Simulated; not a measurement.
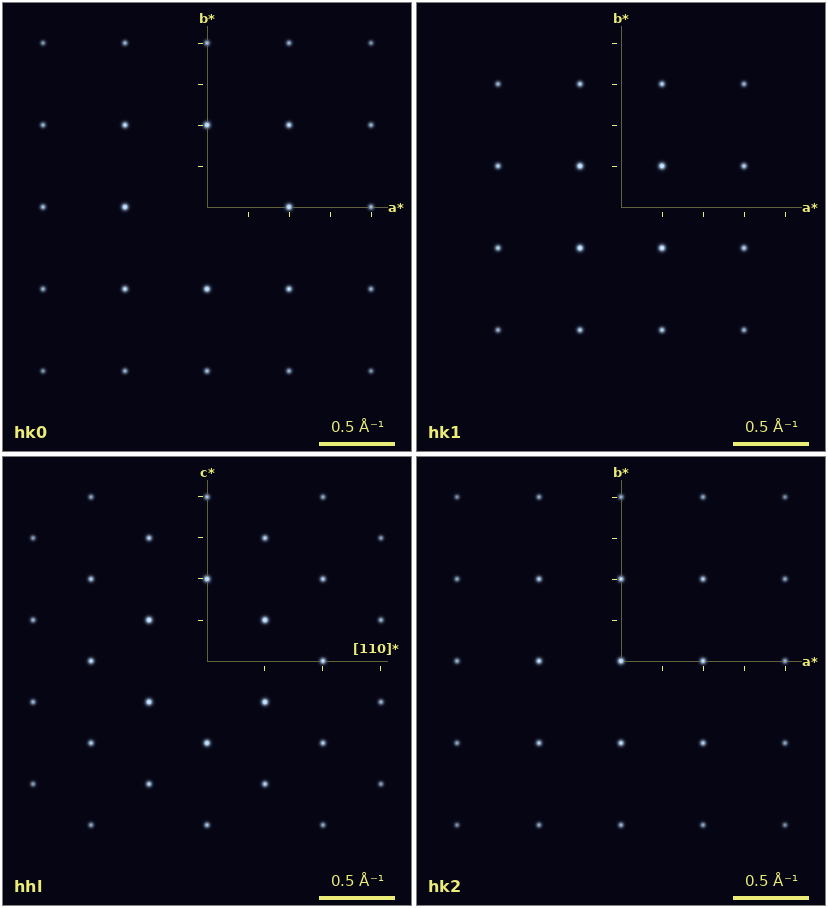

Simulated precession-type sections (X-rays; kinematic intensities, B = 0.5 Å²). The ticks mark integer indices of the conventional cell.

**What cell do the layers give?**

a* = 0.276, b* = 0.276, c* = 0.276 Å⁻¹; the cell is cubic with a = 3.63 Å.

**List the systematic absences.**

Reflections are present only under these conditions. hkl: h + k = 2n, h + l = 2n; hk0: h = 2n, k = 2n; hhl: h + l = 2n; h00: h = 2n. The lattice is face-centred (F).

**Which space groups fit?**

The intensities have Laue symmetry m-3m (the hk0 layer shows 4mm, hk1 shows 4mm). With these conditions the candidates are F432 (No. 209), F-43m (No. 216), Fm-3m (No. 225). Diffraction geometry alone does not choose among them; the structure has Fm-3m. The compound is Cu. Structure: coordinates from a relaxation with DFT, PBE, plane waves (420 eV) with PAW, scalar-relativistic.

Time and hardware: the PBE relaxation behind this took 13 s on one thread (processor not recorded). The program was a development build.
